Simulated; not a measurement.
Input file:

```
crystal:
  lattice:
    - [3.2767014792, 0.0, 0.0]
    - [-1.6383507396, 2.8377067216, 0.0]
    - [0.0, 0.0, 58.1600770227]
  atoms:
    - { symbol: Se, position: [0.3333333333, 0.6666666667, 0.3617605122] }
    - { symbol: Mo, position: [0.6666666667, 0.3333333333, 0.390547629] }
    - { symbol: Se, position: [0.3333333333, 0.6666666667, 0.4193347458] }
    - { symbol: Se, position: [0.6666666667, 0.3333333333, 0.4712128832] }
    - { symbol: Mo, position: [0.3333333333, 0.6666666667, 0.5] }
    - { symbol: Se, position: [0.6666666667, 0.3333333333, 0.5287871168] }
    - { symbol: Se, position: [0.3333333333, 0.6666666667, 0.5806652542] }
    - { symbol: Mo, position: [0.6666666667, 0.3333333333, 0.609452371] }
    - { symbol: Se, position: [0.3333333333, 0.6666666667, 0.6382394878] }
  periodic: [true, true, false]
basis:
  ecutwfc: 420
kpoints:
  mp_grid: { grid: [9, 9, 1] }
hamiltonian:
  xc: pbe
  dispersion: d3bj
scf:
  occupations: { method: gaussian, width: 0.02 }
output:
  forces: true
  stress: true
  eigenvalues: true
  write_density: true
  write_potential: true
  elf: true
  volumetric_format: npy
relax:
  adjacent_minimum: "off"
  f_tol: 0.005
  max_steps: 80
  cell: { stress_2d_tol: 0.02 }
```

Run with:

```sh
dft run input.yaml --threads 4 --pin off --max-ram 10240MiB --backend cpu --events-out ev --progress --plain --runs-dir out
```

The fields are those of the relaxed geometry.

Computed without spin polarisation.

Theory: DFT PBE+D3(BJ), scalar-relativistic, plane waves, PAW.

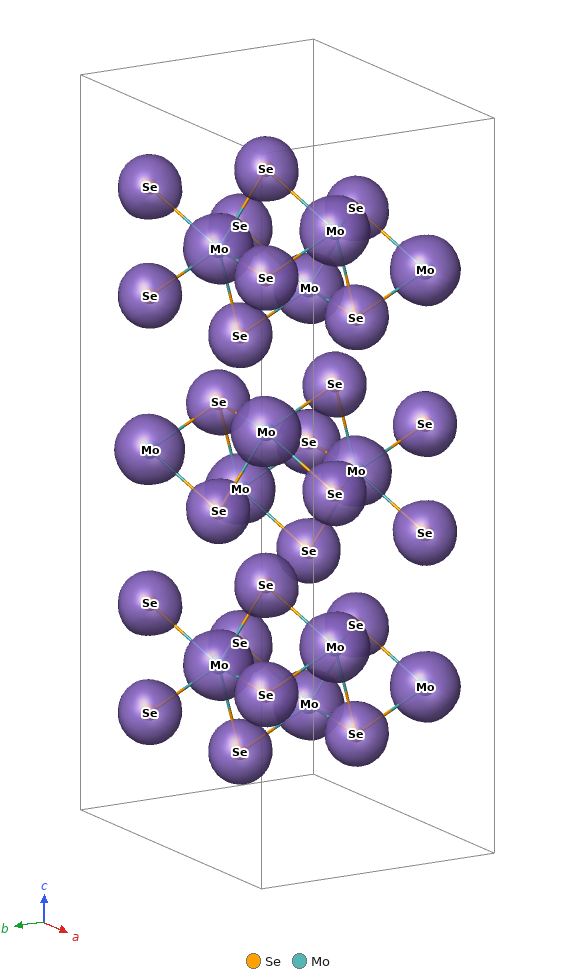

MoSe2 (slab). Isosurface of the valence charge density (pseudo) at 0.8 e/Å³ (purple), seen at an oblique angle. Sticks mark near contacts.

Core electrons are frozen (PAW), and the valence fields are smoothed inside the atomic spheres.

Q: How is the density connected at this value?

A: At this value the density breaks into separate islands; it holds about 75 % of the electrons treated as valence (semicore included). It bridges none of the near contacts. It is pinched off along the shortest Mo–Se (2.53 Å) contacts. On the grid the lowest density along these lines, outside the cores, is 0.53 e/Å³ (Mo–Se, 2.53 Å).

Q: Metal or insulator at this level of theory?

A: It is gapped, with a Kohn–Sham gap of 1.0 eV on the k-point mesh, an upper bound to the gap of this method.

Cost: a run of the PBE+D3(BJ) cell relaxation behind this (9 atoms in its input) took 85 s (wall time) on 4 threads of Arm Neoverse V2, with a peak memory of 1.4 GiB. The host was shared, and the program was a development build.
